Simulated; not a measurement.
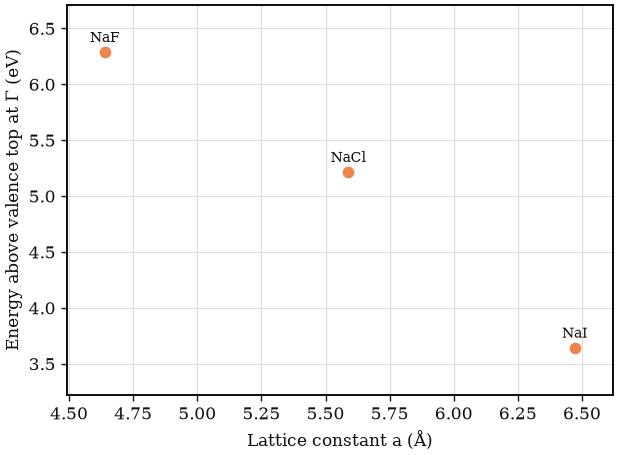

Lowest conduction level at Γ, counted from the valence-band top at Γ, for three rocksalt crystals against the lattice constant, each in its database cell. All by LAPW with PBE, without spin-orbit coupling, no moments; potentials: all-electron LAPW.

Question: How does the value at Γ change from F to I?

Answer: NaF 6.29, NaCl 5.22 and NaI 3.64 eV: it falls at each step to the heavier element.

| compound | a (Å) | k mesh | Γ (eV) |
| --- | --- | --- | --- |
| NaF | 4.640 | 10×10×10 | 6.29 |
| NaCl | 5.588 | 8×8×8 | 5.22 |
| NaI | 6.473 | 7×7×7 | 3.64 |

LDA, GGA and most meta-GGA functionals understate gaps. NaCl: the cell is a database's computed one. NaI: spin-orbit coupling is left out, which matters for I. The cells aren't all at rest for this functional, so they lie at different pressures.

Time and hardware: 3 timed runs behind this (PBE single point; inputs of 2 atoms) took 3.4 to 4.7 s of wall time each, on one thread of various Arm Neoverse and Intel Xeon processors. The hosts were shared with other jobs. The program was a development build.
